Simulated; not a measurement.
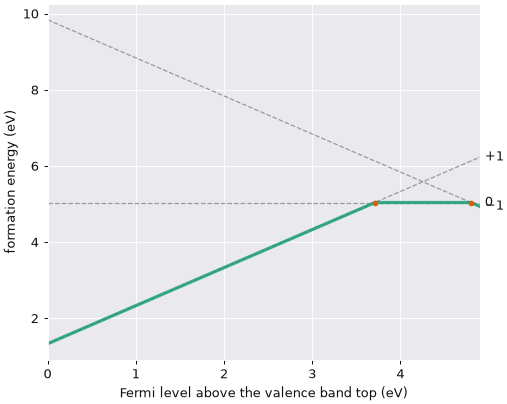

Formation energy of each charge state against the Fermi level for substitution (removed Rb, added Cr) in RbCl. The thick line follows the lowest charge state; the axis spans the host's computed gap.

The stable charge changes at 3.71 eV (+1/0) and 4.80 eV (0/−1) above the valence band top. The lowest state is +1 at the valence band top, +1 at mid-gap and −1 at the conduction band bottom, 4.90 eV higher. With the Fermi level at mid-gap the formation energy is 3.8 eV against the elements' standard states.

How it was computed, with an electronic-structure code: charge states of a point defect in a periodic supercell, each relaxed, energies over the elements' standard states with the Fermi level at the host's valence band top, point-charge and potential alignment terms added, no band filling term, levels over that top; plane waves with PAW datasets; energies extrapolated to zero smearing. Level: PBEsol, allowed.

```csv
setting,value
host atoms in supercell,32
wave cutoff,420 eV
k mesh,2×2×2
occupations,Gaussian
smearing width,0.01 eV
k shift,"(0.5, 0.5, 0.5) (mesh steps)"
start displacement,0 Å
defect kind,substitution
removed element,Rb
added element,Cr
defect place,"(0, 0, 0) (fraction of the host cell vector)"
host gap,4.901 eV
static dielectric xx yy zz,"(5.37, 5.37, 5.37)"
```

Starting cell:
```
CELL_PARAMETERS angstrom
0.00000 3.27010 3.27010
3.27010 0.00000 3.27010
3.27010 3.27010 0.00000
ATOMIC_POSITIONS crystal
Rb 0.00000 0.00000 0.00000
Cl 0.50000 0.50000 0.50000
```

Caveats: a crossing between the sampled k points may be missed; another magnetic order may lie lower; charged cell in a neutralising background; coarse k mesh; narrow smearing for a metal; potential alignment in doubt; small supercell; symmetry that the supercell leaves at the site kept.

Wall-clock times with 32 atoms in the input: PBEsol single point, 7.5 s on 4 threads of Intel Xeon 6975P-C (Granite Rapids); PBEsol relaxation (3 runs), 97 s to 2.2 min each on 4 threads of Arm Neoverse V2. Launch command: `dft run input.yaml --threads 4 --pin off --max-ram 6144MiB --backend cpu --events-out ev --progress --plain --runs-dir out`. The times give a sense of scale, and aren't a controlled comparison. The machines were shared with other jobs. The program was a development build.
